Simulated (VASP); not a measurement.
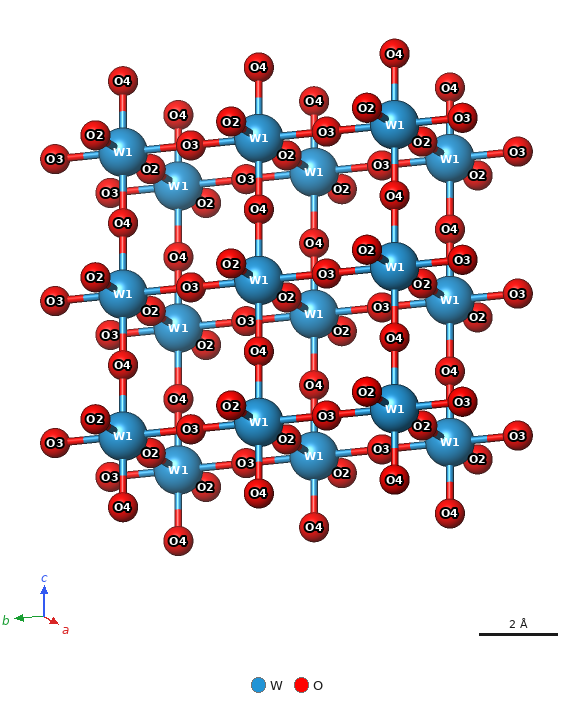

**Figure 1.** The structure as given in the input (ball-and-stick view of the cell of the calculation, repeated 1 × 2 × 2, seen at an oblique angle; bonded neighbours outside the cell are drawn too; atoms are numbered from 1 in the order of the input). Near neighbours in the crystal (not all of them lie inside the picture): W has 6 O at 1.90 Å; O has 2 W at 1.90 Å.

## Two runs on WO3

System: WO3 (Pm-3m, 4 atoms in the cell).
Method of the first run: Kohn-Sham DFT of a periodic cell, PBE, VASP PAW PBE potentials, recommended, no spin polarisation (VASP 6.6.1).

The structure derives from a Materials Project entry. 

INCAR, the first run:
```
ALGO = Normal
EDIFF = 1E-7
ENCUT = 520
GGA = PE
ISIF = 2
ISMEAR = 1
LASPH = T
LCHARG = F
LREAL = F
LWAVE = F
NELM = 100
PREC = Accurate
SIGMA = 0.01
```

KPOINTS, the first run:
```
k-points
0
Gamma
  7 7 7
```

POSCAR, the first run:
```
WO3
1.0
    3.8062047500      0.0000000000      0.0000000000
    0.0000000000      3.8062047500      0.0000000000
    0.0000000000      0.0000000000      3.8062047500
W O
1 3
Direct
    0.0000000000      0.0000000000      0.0000000000
    0.5000000000      0.0000000000      0.0000000000
    0.0000000000      0.5000000000      0.0000000000
    0.0000000000      0.0000000000      0.5000000000
```

Launched with:
```bash
cat potpaw_PBE.64/W_sv/POTCAR potpaw_PBE.64/O/POTCAR > POTCAR
mpirun -np 1 vasp_std > vasp.out
```

Hardware: 1 thread of Intel Xeon (Emerald Rapids), 360 GiB of memory available, shared host.

OSZICAR and lines of OUTCAR (the first run):
```
N       E                     dE             d eps       ncg     rms          rms(c)
DAV:   1     0.303600735736E+03    0.30360E+03   -0.17751E+04   800   0.165E+03
DAV:   2    -0.268338704251E+02   -0.33043E+03   -0.31733E+03  1068   0.449E+02
DAV:   3    -0.454708261689E+02   -0.18637E+02   -0.18489E+02   940   0.108E+02
DAV:   4    -0.457422086925E+02   -0.27138E+00   -0.27126E+00   884   0.144E+01
DAV:   5    -0.457463629413E+02   -0.41542E-02   -0.41540E-02   924   0.187E+00    0.475E+01
DAV:   6    -0.367433137468E+02    0.90030E+01   -0.44618E+01   968   0.602E+01    0.116E+01
DAV:   7    -0.365000898959E+02    0.24322E+00   -0.41073E+00   916   0.174E+01    0.118E+01
DAV:   8    -0.363799124048E+02    0.12018E+00   -0.95597E-01   932   0.107E+01    0.366E+00
DAV:   9    -0.363174554518E+02    0.62457E-01   -0.14864E-01   892   0.414E+00    0.409E-01
DAV:  10    -0.363176186415E+02   -0.16319E-03   -0.10973E-02   916   0.107E+00    0.407E-01
DAV:  11    -0.363174159440E+02    0.20270E-03   -0.14760E-03   908   0.434E-01    0.526E-02
DAV:  12    -0.363174318504E+02   -0.15906E-04   -0.83115E-05   996   0.830E-02    0.182E-02
DAV:  13    -0.363174291454E+02    0.27050E-05   -0.11098E-05   936   0.299E-02    0.238E-03
DAV:  14    -0.363174292057E+02   -0.60339E-07   -0.64315E-07   892   0.758E-03
   1 F= -.36317429E+02 E0= -.36317434E+02  d E =0.138724E-04
[... from OUTCAR:]
  free energy    TOTEN  =       -36.31742921 eV
  energy without entropy =      -36.31744308  energy(sigma->0) =      -36.31743383
 E-fermi :   1.5748     XC(G=0):  -9.7136     alpha+bet : -9.3128
  free  energy   TOTEN  =       -36.3174292057 eV
  energy  without entropy=      -36.3174430782  energy(sigma->0) =      -36.31743383
```

For the second run the input was changed thus:
```diff
-SIGMA = 0.01
+SIGMA = 0.02
```

Predict how the results change.

The free energy of the second run is 0.01 meV per atom higher, which measures how much it depends on this numerical setting. The number of SCF iterations is the same.

OSZICAR and lines of OUTCAR (the second run):
```
N       E                     dE             d eps       ncg     rms          rms(c)
DAV:   1     0.303600673845E+03    0.30360E+03   -0.17751E+04   800   0.165E+03
DAV:   2    -0.268338704251E+02   -0.33043E+03   -0.31733E+03  1068   0.449E+02
DAV:   3    -0.454706883067E+02   -0.18637E+02   -0.18489E+02   940   0.108E+02
DAV:   4    -0.457422086925E+02   -0.27152E+00   -0.27121E+00   884   0.144E+01
DAV:   5    -0.457462250114E+02   -0.40163E-02   -0.41540E-02   924   0.187E+00    0.475E+01
DAV:   6    -0.367434397475E+02    0.90028E+01   -0.44618E+01   968   0.602E+01    0.116E+01
DAV:   7    -0.365000350013E+02    0.24340E+00   -0.41071E+00   916   0.174E+01    0.118E+01
DAV:   8    -0.363799028477E+02    0.12013E+00   -0.95589E-01   932   0.107E+01    0.366E+00
DAV:   9    -0.363174222389E+02    0.62481E-01   -0.14861E-01   892   0.414E+00    0.409E-01
DAV:  10    -0.363175856534E+02   -0.16341E-03   -0.10973E-02   916   0.107E+00    0.407E-01
DAV:  11    -0.363173827178E+02    0.20294E-03   -0.14763E-03   908   0.434E-01    0.526E-02
DAV:  12    -0.363173986160E+02   -0.15898E-04   -0.83124E-05   996   0.830E-02    0.181E-02
DAV:  13    -0.363173959124E+02    0.27036E-05   -0.11095E-05   936   0.299E-02    0.238E-03
DAV:  14    -0.363173959729E+02   -0.60453E-07   -0.64304E-07   892   0.758E-03
   1 F= -.36317396E+02 E0= -.36317456E+02  d E =0.180444E-03
[... from OUTCAR:]
  free energy    TOTEN  =       -36.31739597 eV
  energy without entropy =      -36.31757642  energy(sigma->0) =      -36.31745612
 E-fermi :   1.5768     XC(G=0):  -9.7136     alpha+bet : -9.3128
  free  energy   TOTEN  =       -36.3173959729 eV
  energy  without entropy=      -36.3175764170  energy(sigma->0) =      -36.31745612
```

The two runs side by side:

| quantity | the first run | the second run |
| --- | --- | --- |
| outcome | converged | converged |
| free energy per atom (eV) | −9.0794 | −9.0793 |
| gap on the mesh (eV) | 0.69 | 0.69 |
| pressure (GPa) | 5.42 | 5.42 |
| largest force (eV/Å) | 0.000 | 0.000 |
| SCF iterations | 14 | 14 |
| irreducible k-points | 20 | 20 |
| plane waves at Γ | 1503 | 1503 |

For both runs: Spin–orbit coupling is left out, which matters for W. For the first run: The cell is under a pressure of 5.4 GPa at this level, so it is not at its volume of zero pressure. For the second run: The settings depart from the standard set-up of this series, which can bear on the numbers.

Time and hardware: of two timed runs behind this (PBE single point; inputs of 4 atoms), the shorter needed 13 s of wall time and the longer 19 s, on one MPI rank of Intel Xeon Platinum 8559C (Emerald Rapids). The machines were shared with other jobs.
